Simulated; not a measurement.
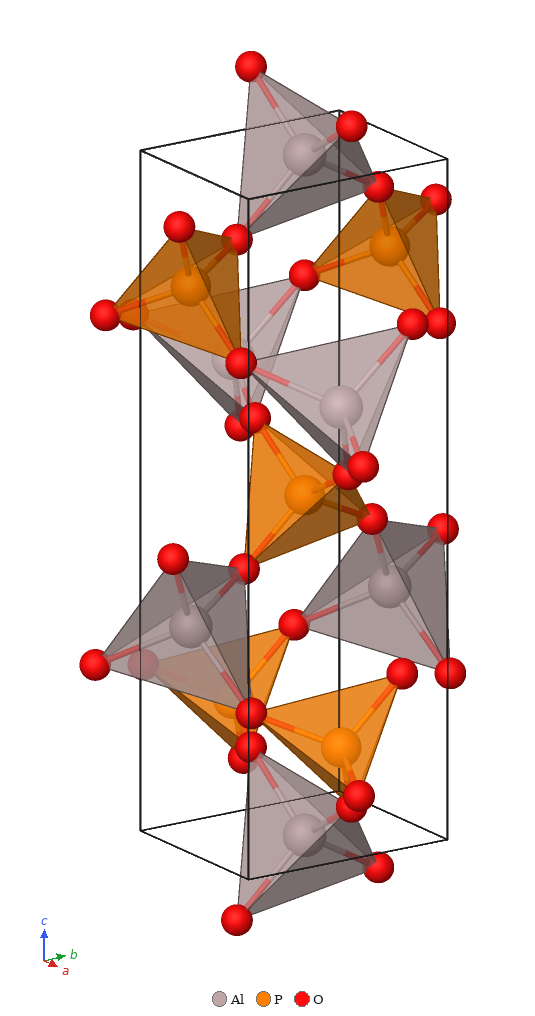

Shown here is a polyhedral view of the crystal, taken slightly off an axis. Lines trace the edges of the conventional unit cell. Some atoms of the next cells are drawn as well.

AlPO$_{4}$, space group P3_121 (No. 152), a = 4.948 Å, b = 4.948 Å, c = 10.967 Å, α = 90.00°, β = 90.00°, γ = 120.00°. The structure comes from a structure listed in the Materials Project. Earlier steps of the study may have refined or changed the cell and positions. A calculation with the program used it as input.

This one geometry was computed with an electronic-structure code (DFT, plane waves, PAW) at four levels of theory: HSE06, PBE0, r2SCAN and PBE. It was relaxed beforehand with r2SCAN.

Which level gives the highest pressure at this volume, and what does that say about its equilibrium volume?

Answer. Highest: PBE (5.4 GPa), which points to the largest equilibrium volume. Lowest, with the smallest volume: HSE06 (-0.1 GPa), PBE0 (-0.2 GPa) and r2SCAN (0.0 GPa). Levels within 0.5 GPa of each other can't be told apart.

How does the band gap change with the level of theory?

Answer. PBE: a gap of 5.88 eV, indirect; r2SCAN: a gap of 6.53 eV, indirect; HSE06: a gap of 7.72 eV, indirect; PBE0: a gap of 8.48 eV, indirect.

Collect the results in a table.

Answer.
| level | cutoff (eV) | k-mesh of the run's cell | gap (eV) | pressure (GPa) |
| --- | --- | --- | --- | --- |
| HSE06 | 420 | 6×6×2 | 7.72 | -0.1 |
| PBE0 | 420 | 6×6×2 | 8.48 | -0.2 |
| r2SCAN | 500 | 6×6×2 | 6.53 | 0.0 |
| PBE | 420 | 6×6×2 | 5.88 | 5.4 |

Gaps are taken on the k-mesh, the band path or extra points of each run.

Wall times with 18 atoms in the input: r2SCAN single point, 8.9 s; PBE band structure, 10 s; HSE06 single point, 90 s; PBE0 single point, 91 s. They ran on one NVIDIA H100 GPU, with 4 threads of AMD EPYC 7R13 (Zen 3). Each time covers all that its run computed. The hosts were shared, so the times are rough. The program was a development build.
